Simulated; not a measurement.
Run report: NaZr$_{8}$S$_{16}$ (charge +1), nudged elastic band (part 1 of 3)

- system: NaZr$_{8}$S$_{16}$ (defect cell, 25 atoms in the cell, total charge +1)
- method: DFT PBE, scalar-relativistic, plane waves, PAW, no spin polarisation

The structure derives from a Materials Project entry. It belongs to a series of runs on one base structure; here: climbing-image band for the jump of Na by 3.69 A. Figures and captions count atoms from 1; the log counts them from 0 in places.

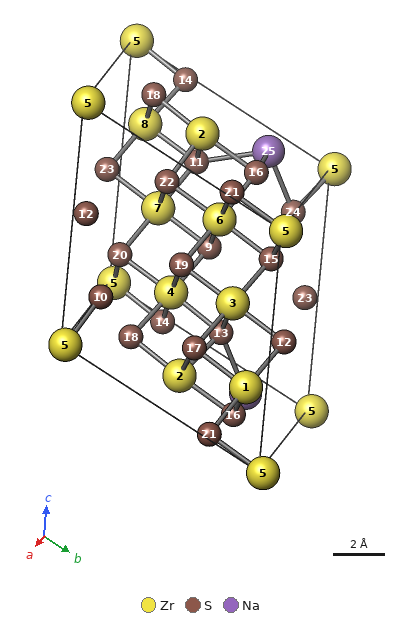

Figure 1. The starting structure (ball-and-stick view of the cell of the calculation, seen slightly off an axis; atoms are numbered from 1 in the order of the input). Near neighbours in the crystal (not all of them lie inside the picture): Zr has 6 S at 2.53 to 2.64 Å; S has 3 Zr at 2.53 to 2.59 Å; S has 1 Na at 2.87 to 2.88 Å and 3 Zr at 2.57 to 2.64 Å; Na has 6 S at 2.87 to 2.88 Å.

### Key numbers

- outcome: converged
- highest image above the start: 0.316 eV
- highest image above the end: 0.316 eV
- electrons treated: 200
- hardware: 4 threads of Intel Xeon @ 2.50GHz (Skylake/Cascade Lake), 16 GiB of memory available, shared host
- wall time: 20 min (CPU time 58 min)
- peak memory: 2.6 GiB

The order of the saddle point was not checked.

### Input
```yaml
crystal:
  lattice:
    - [-1.0e-10, -6.3829682949, 6.757906724]
    - [-1.0e-10, -6.3829682949, -6.757906724]
    - [7.3704169266, 6.3829682948, 0.0]
  atoms:
    - { symbol: Zr, position: [0.8764091379, 0.8766024475, 0.2529890119] }
    - { symbol: Zr, position: [0.5188367779, 0.4820299655, 1.0000027262] }
    - { symbol: Zr, position: [0.7499853974, 0.7500114883, 0.4999964245] }
    - { symbol: Zr, position: [0.3751659796, 0.3752223323, 0.250348575] }
    - { symbol: Zr, position: [-0.0188962386, 0.0181699482, 3.7632e-06] }
    - { symbol: Zr, position: [0.6234155897, 0.6235955493, 0.7469874579] }
    - { symbol: Zr, position: [0.2500146026, 0.2499885117, 0.5000042922] }
    - { symbol: Zr, position: [0.1248182652, 0.1248566322, 0.749633227] }
    - { symbol: S, position: [0.3087425094, 0.5227056675, 0.4989477476] }
    - { symbol: S, position: [0.9310036551, 0.1550227303, 0.2577707991] }
    - { symbol: S, position: [0.1953408083, 0.4004923734, 0.757338278] }
    - { symbol: S, position: [0.8097982411, 0.0237808718, 0.5010535634] }
    - { symbol: S, position: [0.4379748127, 0.643148367, 0.2426203233] }
    - { symbol: S, position: [0.0597667209, 0.283606882, -1.07991e-05] }
    - { symbol: S, position: [0.6732257711, 0.8972528571, 0.7422295455] }
    - { symbol: S, position: [0.5605112508, 0.7646825442, -3.5947e-06] }
    - { symbol: S, position: [0.826699513, 0.6028839697, 0.257720402] }
    - { symbol: S, position: [0.440243742, 0.2165408528, 0.9999972738] }
    - { symbol: S, position: [0.6901733225, 0.476326028, 0.4990421773] }
    - { symbol: S, position: [0.3045545229, 0.0994988451, 0.2425295968] }
    - { symbol: S, position: [0.9392901995, 0.7355030073, 4.9112e-06] }
    - { symbol: S, position: [0.5689895232, 0.3451567322, 0.7422796598] }
    - { symbol: S, position: [0.1911202521, 0.977251713, 0.5009425747] }
    - { symbol: S, position: [0.0619971722, 0.8569498001, 0.7574289537] }
    - { symbol: Na, position: [0.2498007822, 0.7499079099, -5.02806e-05] }
total_charge: 1
basis:
  ecutwfc: 420
  xc_grid: 2
kpoints:
  mp_grid: { grid: [2, 2, 2], shift: [0.5, 0.5, 0.5] }
hamiltonian:
  xc: pbe
scf:
  occupations: { method: gaussian, width: 0.02 }
output:
  forces: true
neb:
  images: 3
  f_tol: 0.05
  max_iterations: 70
  order_check: false
  final_atoms:
    - { symbol: Zr, position: [0.8734155897, 0.8735955493, 0.2469874579] }
    - { symbol: Zr, position: [0.5000146026, 0.4999885117, 1.0000042922] }
    - { symbol: Zr, position: [0.7688367779, 0.7320299655, 0.5000027262] }
    - { symbol: Zr, position: [0.3748182652, 0.3748566322, 0.249633227] }
    - { symbol: Zr, position: [-1.46026e-05, 1.14883e-05, -3.5755e-06] }
    - { symbol: Zr, position: [0.6251659796, 0.6252223323, 0.750348575] }
    - { symbol: Zr, position: [0.2311037614, 0.2681699482, 0.5000037632] }
    - { symbol: Zr, position: [0.1264091379, 0.1266024475, 0.7529890119] }
    - { symbol: S, position: [0.3097667209, 0.533606882, 0.4999892009] }
    - { symbol: S, position: [0.9232257711, 0.1472528571, 0.2422295455] }
    - { symbol: S, position: [0.1810036551, 0.4050227303, 0.7577707991] }
    - { symbol: S, position: [0.8105112508, 0.0146825442, 0.4999964053] }
    - { symbol: S, position: [0.4453408083, 0.6504923734, 0.257338278] }
    - { symbol: S, position: [0.0597982411, 0.2737808718, 0.0010535634] }
    - { symbol: S, position: [0.6879748127, 0.893148367, 0.7426203233] }
    - { symbol: S, position: [0.5587425094, 0.7727056675, -0.0010522524] }
    - { symbol: S, position: [0.8189895232, 0.5951567322, 0.2422796598] }
    - { symbol: S, position: [0.4411202521, 0.227251713, 1.0009425747] }
    - { symbol: S, position: [0.690243742, 0.4665408528, 0.4999972738] }
    - { symbol: S, position: [0.3119971722, 0.1069498001, 0.2574289537] }
    - { symbol: S, position: [0.9401733225, 0.726326028, -0.0009578227] }
    - { symbol: S, position: [0.5545545229, 0.3494988451, 0.7425295968] }
    - { symbol: S, position: [0.1892901995, 0.9855030073, 0.5000049112] }
    - { symbol: S, position: [0.076699513, 0.8528839697, 0.757720402] }
    - { symbol: Na, position: [0.4998007822, 0.9999079099, 0.4999497194] }
```

Launched with:
```bash
dft run input.yaml --threads 4 --pin off --max-ram 8192MiB --backend cpu --events-out ev --progress --plain --runs-dir out
```

### Output
```
Warning: neb: disabling space-group detection — the band's intermediate images generally break the endpoint symmetry, so no spatial operation reduces the k-mesh or symmetrises the density, except that a semilocal band can use its path's symmetry ahead of convergence; time reversal is kept, so that k and −k are solved as one point where they differ and the mesh holds both, and exact exchange and, on two spinor components, a DFT+U term hold to it where the run has them: on two components no moment then forms, and a state that bears one, which a typed moment (crystal.atoms[].spin; refused beside efield: under a hybrid functional) reaches, can lie lower, under hf by electronvolts; crystal.symmetry.detect: false (a key that needs symmetry detection or time reversal refuses this as the deck is read) with time_reversal: false beside it drops time reversal too
Engine: dft, x86_64-unknown-linux-gnu
Pseudopotentials: kind: paw
Pseudopotential: Zr, paw, valence charge 12, recommended cutoff 420 eV (normal), Zr.paw
Pseudopotential: S, paw, valence charge 6, recommended cutoff 420 eV (normal), S.paw
Pseudopotential: Na, paw, valence charge 9, recommended cutoff 420 eV (normal), Na.paw
Functional definition: PBE
  parameter kappa = 0.804
  parameter beta = 0.06672455060314922
  exchange = pbe_x(kappa = kappa, mu = beta*pi^2/3)
  correlation = pbe_c(beta = beta)
parallel-image band execution: 2 concurrent image workers
NEB image 0
Crystal: 25 atoms, lattice volume = 635.853 Å³
Basis set: ecut = 420 eV, 12415 PW (Γ), exchange–correlation on 128×128×144 points (8 copies of the dense FFT grid, shifted against one another)
Bands: 125, of which v1, the nominal top of the filled ones, is band 100 counted from 1 (99 counted from 0)
Symmetry: 1 space group operations
k-points: 4 of 8 (time reversal used)
Non-local potential: Zr, projectors of the file, l = 0: 3, l = 1: 2, l = 2: 2, l = 3: 2
Non-local potential: S, projectors of the file, l = 0: 2, l = 1: 2, l = 2: 2
Non-local potential: Na, projectors of the file, l = 0: 3, l = 1: 2, l = 2: 1
PAW form: soft (Blöchl's): semilocal exchange-correlation on the pseudo side does not see the compensation charge
PAW one-centre angular grid: Zr, 590 points (default); XC on 64 Gauss nodes
PAW one-centre angular grid: S, 110 points (default); XC on 64 Gauss nodes
PAW one-centre angular grid: Na, 110 points (default); XC on 64 Gauss nodes
Initial density: superposition of atomic densities (neutral atoms scaled as one to the charged cell's electrons: chi_scale 0, normalization atom), corrected by the library's trained network
Initial wavefunctions: pseudopotential atomic-orbital guess
Functional: x = pbe(κ = 0.804, μ = 0.2195149727645171), c = pbe(β = 0.06672455060314922)
SCF iter   1: F=—  HF=-49436.243301 eV  |F-HF|=—  |Δ(HF+E_count)|=         —  Δρ=7.56e-3  dr2=1.14e0  ethr=1.77e-3  ⟨swp⟩=5.8  Hψ=1889  notcnv=0  defer=26
preconditioner: auto → Resta (q_TF=auto, 2.250 Å⁻¹)  ε∞=6.5  [insulator: Δε(μ)=1.416 eV  Ē_g=7.081 eV  σ=0.020 eV  W_gap=1.00  n_scr=128 (ndim 8)  ℏωp=16.7 eV  f_vac=0.132  D(μ)=0.00/eV (n_scr^D=0)  ε∞_Penn≈6.5]
SCF iter   2: F=—  HF=-49436.007513 eV  |F-HF|=—  |Δ(HF+E_count)|=   2.36e-1  Δρ=2.27e-3  dr2=7.32e-2  ethr=5.68e-4  ⟨swp⟩=3.0  Hψ=875  notcnv=0  defer=69
SCF iter   3: F=—  HF=-49435.991061 eV  |F-HF|=—  |Δ(HF+E_count)|=   1.65e-2  Δρ=9.66e-4  dr2=1.94e-2  ethr=3.66e-5  ⟨swp⟩=3.0  Hψ=862  notcnv=0  defer=69
SCF iter   4: F=—  HF=-49435.985587 eV  |F-HF|=—  |Δ(HF+E_count)|=   5.47e-3  Δρ=2.68e-4  dr2=1.66e-3  ethr=9.72e-6  ⟨swp⟩=2.0  Hψ=643  notcnv=0  defer=69
SCF iter   5: F=—  HF=-49435.985471 eV  |F-HF|=—  |Δ(HF+E_count)|=   1.16e-4  Δρ=1.27e-4  dr2=1.75e-4  ethr=8.31e-7  ⟨swp⟩=2.0  Hψ=829  notcnv=0  defer=69
SCF iter   6: F=—  HF=-49435.985569 eV  |F-HF|=—  |Δ(HF+E_count)|=   9.77e-5  Δρ=4.39e-5  dr2=1.81e-5  ethr=8.76e-8  ⟨swp⟩=2.0  Hψ=831  notcnv=0  defer=69
SCF iter   7: F=—  HF=-49435.986134 eV  |F-HF|=—  |Δ(HF+E_count)|=   5.65e-4  Δρ=1.31e-5  dr2=1.99e-6  ethr=9.06e-9  ⟨swp⟩=2.0  Hψ=881  notcnv=0  defer=69
SCF iter   8: F=—  HF=-49435.986137 eV  |F-HF|=—  |Δ(HF+E_count)|=   3.69e-6  Δρ=5.37e-6  dr2=4.32e-7  ethr=9.97e-10  ⟨swp⟩=2.0  Hψ=686  notcnv=0  defer=69
SCF iter   9: F=-49435.986138 eV  HF=-49435.986138 eV  |F-HF|=3.39e-8  |Δ(HF+E_count)|=   4.08e-7  Δρ=1.47e-6  dr2=1.97e-8  ethr=5.00e-11  ⟨swp⟩=4.0  Hψ=1572  notcnv=0
SCF 1 converged in 9 iterations: F = -49435.986138 eV  dr2 = 1.97e-8
  greatest PAW one-centre occupation: 0.999 electrons in one spin orbital (limit 2), on the Na atom at site 24 (counted from 0), in its partial waves of l = 0
NSCF: frozen V_eff on 4 k-points
NEB image 4
SCF iter   1: F=—  HF=-49436.243424 eV  |F-HF|=—  |Δ(HF+E_count)|=         —  Δρ=7.56e-3  dr2=1.14e0  ethr=1.77e-3  ⟨swp⟩=5.8  Hψ=1915  notcnv=0  defer=18
SCF iter   2: F=—  HF=-49436.007500 eV  |F-HF|=—  |Δ(HF+E_count)|=   2.36e-1  Δρ=2.27e-3  dr2=7.31e-2  ethr=5.69e-4  ⟨swp⟩=3.0  Hψ=875  notcnv=0  defer=69
SCF iter   3: F=—  HF=-49435.991058 eV  |F-HF|=—  |Δ(HF+E_count)|=   1.64e-2  Δρ=9.67e-4  dr2=1.94e-2  ethr=3.66e-5  ⟨swp⟩=3.0  Hψ=862  notcnv=0  defer=69
SCF iter   4: F=—  HF=-49435.985583 eV  |F-HF|=—  |Δ(HF+E_count)|=   5.47e-3  Δρ=2.68e-4  dr2=1.66e-3  ethr=9.72e-6  ⟨swp⟩=2.0  Hψ=643  notcnv=0  defer=69
SCF iter   5: F=—  HF=-49435.985479 eV  |F-HF|=—  |Δ(HF+E_count)|=   1.04e-4  Δρ=1.27e-4  dr2=1.76e-4  ethr=8.31e-7  ⟨swp⟩=2.0  Hψ=829  notcnv=0  defer=69
SCF iter   6: F=—  HF=-49435.985564 eV  |F-HF|=—  |Δ(HF+E_count)|=   8.51e-5  Δρ=4.39e-5  dr2=1.83e-5  ethr=8.79e-8  ⟨swp⟩=2.0  Hψ=831  notcnv=0  defer=69
SCF iter   7: F=—  HF=-49435.986133 eV  |F-HF|=—  |Δ(HF+E_count)|=   5.69e-4  Δρ=1.32e-5  dr2=2.02e-6  ethr=9.17e-9  ⟨swp⟩=2.0  Hψ=881  notcnv=0  defer=69
SCF iter   8: F=—  HF=-49435.986137 eV  |F-HF|=—  |Δ(HF+E_count)|=   3.69e-6  Δρ=5.39e-6  dr2=4.32e-7  ethr=1.01e-9  ⟨swp⟩=2.0  Hψ=686  notcnv=0  defer=69
SCF iter   9: F=-49435.986138 eV  HF=-49435.986138 eV  |F-HF|=3.48e-8  |Δ(HF+E_count)|=   4.15e-7  Δρ=1.46e-6  dr2=1.95e-8  ethr=5.00e-11  ⟨swp⟩=4.0  Hψ=1572  notcnv=0
SCF 2 converged in 9 iterations: F = -49435.986138 eV  dr2 = 1.95e-8
[... from here on the iterations of each SCF are left out, up to the last one ...]
NSCF: frozen V_eff on 4 k-points
NEB end point (image 0): max|allowed force component| = 7.321e-3 eV/Å (the criterion of neb.relax_end_points is 1.000e-2)
NEB end point (image 4): max|allowed force component| = 7.321e-3 eV/Å (the criterion of neb.relax_end_points is 1.000e-2)
NEB image 1
preconditioner: auto → Resta (q_TF=auto, 2.250 Å⁻¹)  ε∞=6.5  [insulator: Δε(μ)=1.386 eV  Ē_g=7.082 eV  σ=0.020 eV  W_gap=1.00  n_scr=128 (ndim 8)  ℏωp=16.7 eV  f_vac=0.135  D(μ)=0.00/eV (n_scr^D=0)  ε∞_Penn≈6.5]
SCF 3 converged in 9 iterations: F = -49435.528095 eV  dr2 = 2.88e-8
NEB image 2
preconditioner: auto → Resta (q_TF=auto, 2.250 Å⁻¹)  ε∞=6.5  [insulator: Δε(μ)=1.378 eV  Ē_g=7.087 eV  σ=0.020 eV  W_gap=1.00  n_scr=128 (ndim 8)  ℏωp=16.7 eV  f_vac=0.136  D(μ)=0.00/eV (n_scr^D=0)  ε∞_Penn≈6.5]
SCF 4 converged in 9 iterations: F = -49434.865861 eV  dr2 = 2.80e-8
NEB image 3
SCF 5 converged in 9 iterations: F = -49435.527804 eV  dr2 = 2.90e-8
NEB iter   1: max|band force component| = 2.070e0 eV/Å  barrier→ = 1.1203 eV  barrier← = 1.1203 eV  Δτ_max = 0.1387 Å  (45 SCF iters)
NEB image 1
Initial density: handed on by an earlier stage of this run
Initial wavefunctions: those handed on with the density
preconditioner: auto → Resta (q_TF=auto, 2.250 Å⁻¹)  ε∞=6.3  [insulator: Δε(μ)=1.509 eV  Ē_g=7.221 eV  σ=0.020 eV  W_gap=1.00  n_scr=128 (ndim 8)  ℏωp=16.7 eV  f_vac=0.138  D(μ)=0.00/eV (n_scr^D=0)  ε∞_Penn≈6.3]
SCF 6 converged in 9 iterations: F = -49435.606700 eV  dr2 = 8.86e-9
NEB image 2
preconditioner: auto → Resta (q_TF=auto, 2.250 Å⁻¹)  ε∞=6.3  [insulator: Δε(μ)=1.494 eV  Ē_g=7.224 eV  σ=0.020 eV  W_gap=1.00  n_scr=128 (ndim 8)  ℏωp=16.7 eV  f_vac=0.139  D(μ)=0.00/eV (n_scr^D=0)  ε∞_Penn≈6.3]
SCF 7 converged in 9 iterations: F = -49435.156834 eV  dr2 = 1.36e-8
NEB image 3
SCF 8 converged in 9 iterations: F = -49435.606300 eV  dr2 = 8.84e-9
NEB iter   2: max|band force component| = 6.024e-1 eV/Å  barrier→ = 0.8293 eV  barrier← = 0.8293 eV  Δτ_max = 0.0589 Å  (27 SCF iters)
[... from here on the SCF iterations and repeated set-up lines of each step are left out, up to the last step ...]
NEB image 1
SCF 9 converged in 8 iterations: F = -49435.688559 eV  dr2 = 4.43e-8
NEB image 2
SCF 10 converged in 9 iterations: F = -49435.305310 eV  dr2 = 8.95e-9
NEB image 3
SCF 11 converged in 8 iterations: F = -49435.688126 eV  dr2 = 4.40e-8
NEB iter   3: max|band force component| = 1.309e-1 eV/Å  barrier→ = 0.6808 eV  barrier← = 0.6808 eV  CI = image 2  Δτ_max = 0.0351 Å  (25 SCF iters)
NEB image 1
SCF 12 converged in 7 iterations: F = -49435.706647 eV  dr2 = 6.97e-8
NEB image 2
SCF 13 converged in 8 iterations: F = -49435.330907 eV  dr2 = 2.84e-8
NEB image 3
SCF 14 converged in 7 iterations: F = -49435.706381 eV  dr2 = 6.96e-8
NEB iter   4: max|band force component| = 1.161e-1 eV/Å  barrier→ = 0.6552 eV  barrier← = 0.6552 eV  CI = image 2  Δτ_max = 0.0608 Å  (22 SCF iters)
NEB image 1
SCF 15 converged in 8 iterations: F = -49435.721685 eV  dr2 = 4.27e-8
NEB image 2
SCF 16 converged in 8 iterations: F = -49435.345586 eV  dr2 = 5.93e-8
NEB image 3
SCF 17 converged in 8 iterations: F = -49435.721379 eV  dr2 = 4.28e-8
NEB iter   5: max|band force component| = 1.391e-1 eV/Å  barrier→ = 0.6406 eV  barrier← = 0.6406 eV  CI = image 2  Δτ_max = 0.0131 Å  (24 SCF iters)
NEB image 1
SCF 18 converged in 6 iterations: F = -49435.723189 eV  dr2 = 7.34e-8
NEB image 2
SCF 19 converged in 7 iterations: F = -49435.348614 eV  dr2 = 1.68e-8
NEB image 3
SCF 20 converged in 6 iterations: F = -49435.722939 eV  dr2 = 7.33e-8
NEB iter   6: max|band force component| = 5.178e-2 eV/Å  barrier→ = 0.6375 eV  barrier← = 0.6375 eV  CI = image 2  Δτ_max = 0.0305 Å  (19 SCF iters)
NEB image 1
SCF 21 converged in 6 iterations: F = -49435.724511 eV  dr2 = 6.37e-8
NEB image 2
SCF 22 converged in 7 iterations: F = -49435.351242 eV  dr2 = 1.45e-8
NEB image 3
SCF 23 converged in 6 iterations: F = -49435.724238 eV  dr2 = 6.40e-8
NEB iter   7: max|band force component| = 4.959e-2 eV/Å  barrier→ = 0.6349 eV  barrier← = 0.6349 eV  CI = image 2  Δτ_max = 0.0305 Å  (19 SCF iters)
NEB image 2
SCF 24 converged in 7 iterations: F = -49435.353755 eV  dr2 = 9.92e-9
NEB iter   8: max|band force component| = 7.769e-2 eV/Å  barrier→ = 0.6324 eV  barrier← = 0.6324 eV  CI = image 2  Δτ_max = 0.0305 Å  (7 SCF iters)
NEB image 1
SCF 25 converged in 7 iterations: F = -49435.724402 eV  dr2 = 1.18e-8
NEB image 2
SCF 26 converged in 7 iterations: F = -49435.357088 eV  dr2 = 9.78e-9
NEB image 3
SCF 27 converged in 7 iterations: F = -49435.724142 eV  dr2 = 1.19e-8
NEB iter   9: max|band force component| = 1.052e-1 eV/Å  barrier→ = 0.6290 eV  barrier← = 0.6290 eV  CI = image 2  Δτ_max = 0.0609 Å  (21 SCF iters)
NEB image 1
SCF 28 converged in 7 iterations: F = -49435.724765 eV  dr2 = 3.98e-8
NEB image 2
SCF 29 converged in 7 iterations: F = -49435.366634 eV  dr2 = 3.66e-8
NEB image 3
SCF 30 converged in 7 iterations: F = -49435.724520 eV  dr2 = 3.98e-8
NEB iter  10: max|band force component| = 1.586e-1 eV/Å  barrier→ = 0.6195 eV  barrier← = 0.6195 eV  CI = image 2  Δτ_max = 0.1210 Å  (21 SCF iters)
NEB image 1
SCF 31 converged in 7 iterations: F = -49435.725186 eV  dr2 = 8.68e-8
NEB image 2
SCF 32 converged in 8 iterations: F = -49435.395710 eV  dr2 = 2.11e-8
NEB image 3
SCF 33 converged in 7 iterations: F = -49435.724965 eV  dr2 = 8.78e-8
NEB iter  11: max|band force component| = 2.514e-1 eV/Å  barrier→ = 0.5904 eV  barrier← = 0.5904 eV  CI = image 2  Δτ_max = 0.1955 Å  (22 SCF iters)
NEB image 1
SCF 34 converged in 8 iterations: F = -49435.723049 eV  dr2 = 1.95e-8
NEB image 2
SCF 35 converged in 8 iterations: F = -49435.463260 eV  dr2 = 8.01e-8
NEB image 3
SCF 36 converged in 8 iterations: F = -49435.722840 eV  dr2 = 1.93e-8
NEB iter  12: max|band force component| = 3.384e-1 eV/Å  barrier→ = 0.5229 eV  barrier← = 0.5229 eV  CI = image 2  Δτ_max = 0.1943 Å  (24 SCF iters)
NEB image 1
SCF 37 converged in 8 iterations: F = -49435.718186 eV  dr2 = 2.09e-8
NEB image 2
SCF 38 converged in 9 iterations: F = -49435.543190 eV  dr2 = 1.39e-8
NEB image 3
SCF 39 converged in 8 iterations: F = -49435.717983 eV  dr2 = 2.13e-8
NEB iter  13: max|band force component| = 3.282e-1 eV/Å  barrier→ = 0.4429 eV  barrier← = 0.4429 eV  CI = image 2  Δτ_max = 0.1951 Å  (25 SCF iters)
```
